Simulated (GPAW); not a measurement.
# BN (R3m) in GPAW: notebook

Aim: see how the results for BN move with the level of theory and the settings. Levels: PBEsol, LDA. Tasks: single point.

All numbers are computed with GPAW 26.7.0; they aren't measurements. Logs are shortened: lines on timing, memory, paths and dates and some standing lists are left out, and cuts for length are marked. The log counts tension as positive stress, the text compression.

### 1 The crystal as given

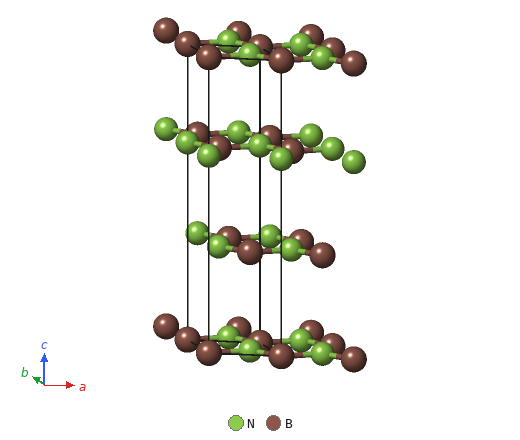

The structure, seen slightly off an axis (nitrogen green, boron brown).

The cell is a database's computed one.

### 2 Single point, PBEsol

run.py

```python
from ase import Atoms
from ase.dft.bandgap import bandgap
from ase.io import write
from ase.units import GPa
from gpaw import GPAW, PW, setup_paths

setup_paths.insert(0, '.')

atoms = Atoms(['N', 'B'],
              cell=[[1.2511217832, 0.7223354983, 3.3729344033],
                    [-1.2511217832, 0.7223354983, 3.3729344033],
                    [0.0, -1.4446709966, 3.3729344033]],
              scaled_positions=[[0.6672382, 0.6672382, 0.6672382],
                                [0.0003288, 0.0003288, 0.0003288]],
              pbc=True)

calc = GPAW(mode=PW(600),
            xc='PBEsol',
            kpts={'size': (10, 10, 10), 'gamma': True},
            occupations={'name': 'fermi-dirac', 'width': 0.05},
            nbands=11,
            maxiter=120,
            txt='gpaw.txt')
atoms.calc = calc
energy = atoms.get_potential_energy()
forces = atoms.get_forces()
stress = atoms.get_stress()
calc.write('gs.gpw')
write('result.traj', atoms)
print(f'Energy: {energy:.6f} eV')
print('Forces (eV/A):')
print(forces.round(4))
print('Stress (GPa):', (stress / GPa).round(3))
print('Fermi level:', round(calc.get_fermi_level(), 4), 'eV')
print(f'Gap: {bandgap(calc)[0]:.4f} eV, direct: {bandgap(calc, direct=True)[0]:.4f} eV')
```

Potentials or basis: PAW data sets generated in the run's folder for this functional, pw.

Run with:

```console
gpaw-setup -f PBEsol B N
OMP_NUM_THREADS=1 python run.py
```

gpaw.txt:

```text
__  _  _
 | _ |_)|_||  |
 |__||  | ||/\| - 26.7.0

Input parameters:
  mode=PW(ecut=600.0),
  kpts=MonkhorstPack(size=(10, 10, 10), gamma=True),
  maxiter=120,
  nbands=11,
  occupations=Occupations(name='fermi-dirac', width=0.05),
  xc=XC(name='PBEsol')

Diagonalizing LCAO Hamiltonian
Converting LCAO to pw mode

       N

       B

Atoms  # Å, Bohr magnetons
|   | symbol |         x |         y |        z |    initial magnetic moments |
|---|--------|-----------|-----------|----------|-----------------------------|
| 0 |      N |  0.000000 |  0.000000 | 6.751652 | ( 0.0000,  0.0000,  0.0000) |
| 1 |      B | -0.000000 | -0.000000 | 0.003327 | ( 0.0000,  0.0000,  0.0000) |

Unit cell  # Å
| periodic |         x |         y |        z |  lengths |    angles |
|----------|-----------|-----------|----------|----------|-----------|
|      yes |  1.251122 |  0.722335 | 3.372934 | 3.669300 | 39.871987 |
|      yes | -1.251122 |  0.722335 | 3.372934 | 3.669300 | 39.871987 |
|      yes |  0.000000 | -1.444671 | 3.372934 | 3.669300 | 39.871987 |

Number of symmetries: 6
Symmetry operations  # r_c * U_cc + t_c -> r_c
|   | kind |            matrix            |
|---|------|------------------------------|
| 0 |  E   |  1, 0, 0,  0, 1, 0,  0, 0, 1 |
| 1 |  σ   |  1, 0, 0,  0, 0, 1,  0, 1, 0 |
| 2 |  σ   |  0, 1, 0,  1, 0, 0,  0, 0, 1 |
| 3 |  C3  |  0, 1, 0,  0, 0, 1,  1, 0, 0 |
| 4 |  C3  |  0, 0, 1,  1, 0, 0,  0, 1, 0 |
| 5 |  σ   |  0, 0, 1,  0, 1, 0,  1, 0, 0 |

BZ-sampling:
  Number of BZ points: 1000
  Number of IBZ points: 116

  Monkhorst-Pack size: [10, 10, 10]
  Monkhorst-Pack shift: [0.05, 0.05, 0.05]

K-points  # in reciprocal-cell coordinates
|     |                                coordinates |     weight |
|-----|--------------------------------------------|------------|
|   0 | (  0.00000000,   0.00000000,   0.00000000) | 0.00100000 |
|   1 | (  0.10000000,   0.00000000,  -0.10000000) | 0.00600000 |
|   2 | (  0.10000000,   0.00000000,   0.00000000) | 0.00600000 |
|   3 | (  0.10000000,   0.10000000,  -0.10000000) | 0.00600000 |
|   4 | (  0.10000000,   0.10000000,   0.00000000) | 0.00600000 |
|   5 | (  0.10000000,   0.10000000,   0.10000000) | 0.00200000 |
|   6 | (  0.20000000,  -0.10000000,  -0.10000000) | 0.00600000 |
|   7 | (  0.20000000,   0.00000000,  -0.20000000) | 0.00600000 |
|   8 | (  0.20000000,   0.00000000,  -0.10000000) | 0.01200000 |
|   9 | (  0.20000000,   0.00000000,   0.00000000) | 0.00600000 |
| ... |                                            |            |
| 115 | (  0.50000000,   0.50000000,   0.50000000) | 0.00100000 |

Plane wave coefficients: 624
Cutoff: 600.0 eV

Spin-components: 1 (collinear spins)
Bands:           11
Projectors:      10
Spin-degeneracy: 2
Datatype:        complex128

Parallelization:
  kpt:    1
  domain: 1
  band:   1

Density:
  Valence electrons: 8.0
  Components: 1
  Grid points: [21 21 21]
  Charge: 0.0  # |e|

Potential:
  Grid points: [21 21 21]

species:
  N:
    name:    Nitrogen
    Z:       7.0
    valence: 5
    core:    2
    charge:  0.0  # [|e|]
    compensation charges:
      type: gauss
      rc: 0.18  # [Å]
      lmax: 2
    cutoffs:
      filter: 1.11  # [Å]
      core: 0.96  # [Å]
    projectors
    | kind |    occ | energy [eV] | rcut [Å] |
    |------|--------|-------------|----------|
    |   2s |  2.000 |     -18.455 |    0.603 |
    |   2p |  3.000 |      -7.035 |    0.529 |
    |    s |        |       8.756 |    0.603 |
    |    p |        |      20.177 |    0.529 |
    |    d |        |       0.000 |    0.577 |

    Using partial waves for N as LCAO basis

  B:
    name:    Boron
    Z:       5.0
    valence: 3
    core:    2
    charge:  0.0  # [|e|]
    compensation charges:
      type: gauss
      rc: 0.20  # [Å]
      lmax: 2
    cutoffs:
      filter: 1.14  # [Å]
      core: 1.42  # [Å]
    projectors
    | kind |    occ | energy [eV] | rcut [Å] |
    |------|--------|-------------|----------|
    |   2s |  2.000 |      -9.361 |    0.635 |
    |   2p |  1.000 |      -3.555 |    0.635 |
    |    s |        |      17.850 |    0.635 |
    |    p |        |      23.657 |    0.635 |
    |    d |        |       0.000 |    0.635 |

    Using partial waves for B as LCAO basis

Reference energy: -2141.827435  # eV

eigensolver:
  PPCG
  Converge bands: occupied
  niter=2

density mixing:
  MSR1-Mixer
  Pratt-step length: 0.05
  Maximum mixing coefficient: 0.75
  Old densities: 10
  SVD Regularization: 0.005
  Good broyden scale: 1.0
  Trust region scale: 1.0
  Backstep threshold: 4.0
  History deletion threshold: 6.0
  Fourier metric: weight=20.0, sigma=0.015

occupation numbers:
  Fermi-Dirac:
    width: 0.0500  # eV

poisson solver:
  ecut: 4800.0  # eV

xc functional:
  name: PBEsol with 2 nearest neighbor stencil

convergence criteria:
- Maximum [total energy] change in last 3 cyles: 0.0005 eV / valence electron
- Maximum integral of absolute [dens]ity change: 0.0001 electrons / valence electron
- Maximum integral of absolute [eigenst]ate change: 4e-08 eV^2 / valence electron
maximum number of iterations: 120

SCF iterations
|iter     | |      energy | eigst |  dens |
|---------|-|-------------|-------|-------|
|iter:   1| |  -19.753736 | +0.44 |       |
|iter:   2| |  -19.446505 | -1.39 | -0.65 |
|iter:   3| |  -18.239715 | -1.06 | -0.70 |
|iter:   4| |  -18.213132 | -2.55 | -1.34 |
|iter:   5| |  -18.211074 | -3.31 | -1.74 |
|iter:   6| |  -18.211140c| -4.72 | -2.35 |
|iter:   7| |  -18.211141c| -6.43 | -3.50 |
|iter:   8| |  -18.211141c| -7.92c| -4.04c|

Converged in 8 steps
Energy contributions relative to reference atoms: (reference = -2141.827435)

Energy contributions:
  Kinetic:          17.140593
  Coulomb:         -17.136659
  Zero:             -0.001941
  External:          0.000000
  Xc:              -18.213134
  Entropy:          -0.000000
  Spinorbit:         0.000000
  ----------------------------
  Free energy:     -18.211141
  Extrapolated:    -18.211141

dipole moment: (-0.000000, 0.000000, -13.602511)  # |e|*Ang

Fermi level: 4.774
Eigenvalues  # (at kpt = [0.000, 0.000, 0.000])
| band index |      eig [eV] | occ [0-2] |
|------------|---------------|-----------|
|          0 |       -13.973 |     2.000 |
|          1 |        -0.420 |     2.000 |
|          2 |         2.531 |     2.000 |
|          3 |         2.531 |     2.000 |
|          4 |         8.754 |     0.000 |
|          5 |        15.431 |     0.000 |
|          6 |        15.432 |     0.000 |
|          7 |        16.914 |     0.000 |
|          8 |        18.494 |     0.000 |
|          9 |        29.479 |     0.000 |
|         10 |        31.502 |     0.000 |

Gap: 4.142 eV
Transition (v -> c):
  (s=0, k=22, n=3, [0.30, 0.00, -0.30]) -> (s=0, k=110, n=4, [0.50, 0.50, 0.00])
Direct/indirect transitions are different
Direct gap: 4.829 eV
Transition at: (s=0, k=22, n=3, [0.30, 0.00, -0.30])

Forces  # eV/Ang
|       x |       y |        z |
|---------|---------|----------|
| 0.00000 | 0.00000 | -0.00337 |  # N    0
| 0.00000 | 0.00000 |  0.00280 |  # B    1

Stress tensor  # eV/Ang^3
|        x |        y |        z |
|----------|----------|----------|
| 0.044376 | 0.000000 | 0.000000 |
| 0.000000 | 0.044376 | 0.000000 |
| 0.000000 | 0.000000 | 0.049613 |

# Writing to gs.gpw (mode='')
```

Run time: 15 s. Hardware: 1 thread of Intel Xeon 6975P-C (Granite Rapids), shared host; peak memory 0.15 GiB.

What came out:

- Free energy: -18.2111 eV
- Pressure: -7.4 GPa
- Largest force: 0.003 eV/Å
- Band gap on the k mesh: 4.14 eV, indirect (least direct gap 4.83 eV)

Forces on the atoms (eV/Å):
```
N    0.000  0.000 -0.003
B    0.000  0.000  0.003
```

Stress tensor (GPa, compression positive):
```
-7.11  0.00  0.00
 0.00 -7.11  0.00
 0.00  0.00 -7.95
```

Caveat: the cutoff is short for stress and forces, so pressures can be off by a GPa or more; the program warned that so skewed a cell can give wrong results. Expect the measured gap to be larger: semilocal functionals such as PBEsol lack the derivative discontinuity.

### 3 Single point, LDA

run.py, as its differences from that of step 2:

```diff
@@ -4,5 +4,3 @@
 from ase.units import GPa
-from gpaw import GPAW, PW, setup_paths
-
-setup_paths.insert(0, '.')
+from gpaw import GPAW, PW
 
@@ -17,3 +15,3 @@
 calc = GPAW(mode=PW(600),
-            xc='PBEsol',
+            xc='LDA',
             kpts={'size': (10, 10, 10), 'gamma': True},
```

Potentials or basis: the program's PAW data sets (release 1.2.1) made for this functional, pw.

Run with:

```console
OMP_NUM_THREADS=1 python run.py
```

gpaw.txt:

```text
__  _  _
 | _ |_)|_||  |
 |__||  | ||/\| - 26.7.0

Input parameters:
  mode=PW(ecut=600.0),
  kpts=MonkhorstPack(size=(10, 10, 10), gamma=True),
  maxiter=120,
  nbands=11,
  occupations=Occupations(name='fermi-dirac', width=0.05),
  xc=XC(name='LDA')

Diagonalizing LCAO Hamiltonian
Converting LCAO to pw mode

       N

       B

Atoms  # Å, Bohr magnetons
|   | symbol |         x |         y |        z |    initial magnetic moments |
|---|--------|-----------|-----------|----------|-----------------------------|
| 0 |      N |  0.000000 |  0.000000 | 6.751652 | ( 0.0000,  0.0000,  0.0000) |
| 1 |      B | -0.000000 | -0.000000 | 0.003327 | ( 0.0000,  0.0000,  0.0000) |

Unit cell  # Å
| periodic |         x |         y |        z |  lengths |    angles |
|----------|-----------|-----------|----------|----------|-----------|
|      yes |  1.251122 |  0.722335 | 3.372934 | 3.669300 | 39.871987 |
|      yes | -1.251122 |  0.722335 | 3.372934 | 3.669300 | 39.871987 |
|      yes |  0.000000 | -1.444671 | 3.372934 | 3.669300 | 39.871987 |

Number of symmetries: 6
Symmetry operations  # r_c * U_cc + t_c -> r_c
|   | kind |            matrix            |
|---|------|------------------------------|
| 0 |  E   |  1, 0, 0,  0, 1, 0,  0, 0, 1 |
| 1 |  σ   |  1, 0, 0,  0, 0, 1,  0, 1, 0 |
| 2 |  σ   |  0, 1, 0,  1, 0, 0,  0, 0, 1 |
| 3 |  C3  |  0, 1, 0,  0, 0, 1,  1, 0, 0 |
| 4 |  C3  |  0, 0, 1,  1, 0, 0,  0, 1, 0 |
[... 125 lines left out ...]

convergence criteria:
- Maximum [total energy] change in last 3 cyles: 0.0005 eV / valence electron
- Maximum integral of absolute [dens]ity change: 0.0001 electrons / valence electron
- Maximum integral of absolute [eigenst]ate change: 4e-08 eV^2 / valence electron
maximum number of iterations: 120

SCF iterations
|iter     | |      energy | eigst |  dens |
|---------|-|-------------|-------|-------|
|iter:   1| |  -20.870383 | +0.45 |       |
|iter:   2| |  -20.534582 | -1.37 | -0.64 |
|iter:   3| |  -19.206912 | -1.06 | -0.69 |
|iter:   4| |  -19.172383 | -2.52 | -1.34 |
|iter:   5| |  -19.168727 | -3.32 | -1.74 |
|iter:   6| |  -19.168652c| -4.68 | -2.34 |
|iter:   7| |  -19.168652c| -6.38 | -3.53 |
|iter:   8| |  -19.168652c| -7.81c| -4.12c|

Converged in 8 steps
Energy contributions relative to reference atoms: (reference = -2133.488728)

Energy contributions:
  Kinetic:          16.961833
  Coulomb:         -16.929343
  Zero:             -0.003997
  External:          0.000000
  Xc:              -19.197145
  Entropy:          -0.000000
  Spinorbit:         0.000000
  ----------------------------
  Free energy:     -19.168652
  Extrapolated:    -19.168652

dipole moment: (0.000000, -0.000000, -13.603126)  # |e|*Ang

Fermi level: 4.582
Eigenvalues  # (at kpt = [0.000, 0.000, 0.000])
| band index |      eig [eV] | occ [0-2] |
|------------|---------------|-----------|
|          0 |       -14.007 |     2.000 |
|          1 |        -0.622 |     2.000 |
|          2 |         2.299 |     2.000 |
|          3 |         2.299 |     2.000 |
|          4 |         8.429 |     0.000 |
|          5 |        15.162 |     0.000 |
|          6 |        15.162 |     0.000 |
|          7 |        16.568 |     0.000 |
|          8 |        18.376 |     0.000 |
|          9 |        29.239 |     0.000 |
|         10 |        31.028 |     0.000 |

Gap: 4.058 eV
Transition (v -> c):
  (s=0, k=22, n=3, [0.30, 0.00, -0.30]) -> (s=0, k=110, n=4, [0.50, 0.50, 0.00])
Direct/indirect transitions are different
Direct gap: 4.749 eV
Transition at: (s=0, k=22, n=3, [0.30, 0.00, -0.30])

Forces  # eV/Ang
|        x |        y |        z |
|----------|----------|----------|
|  0.00000 |  0.00000 | -0.00259 |  # N    0
| -0.00000 | -0.00000 |  0.00255 |  # B    1

Stress tensor  # eV/Ang^3
|        x |        y |        z |
|----------|----------|----------|
| 0.088789 | 0.000000 | 0.000000 |
| 0.000000 | 0.088789 | 0.000000 |
| 0.000000 | 0.000000 | 0.062368 |

# Writing to gs.gpw (mode='')
```

It took 22 s on 1 thread of Arm Neoverse V2, shared host; peak memory 0.15 GiB.

Results:

```
Free energy            : -19.1687 eV
Pressure               : -12.8 GPa
Band gap on the k mesh : 4.06 eV, indirect (least direct gap 4.75 eV)
```

Forces in eV/Å, atoms in the order of the input:
```
N    0.000  0.000 -0.003
B    0.000  0.000  0.003
```

Stress tensor (GPa, compression positive):
```
-14.23   0.00   0.00
  0.00 -14.23   0.00
  0.00   0.00  -9.99
```

Caveat: the cutoff is short for stress and forces, so pressures can be off by a GPa or more; the program warned that so skewed a cell can give wrong results. A k mesh can miss the band edges.
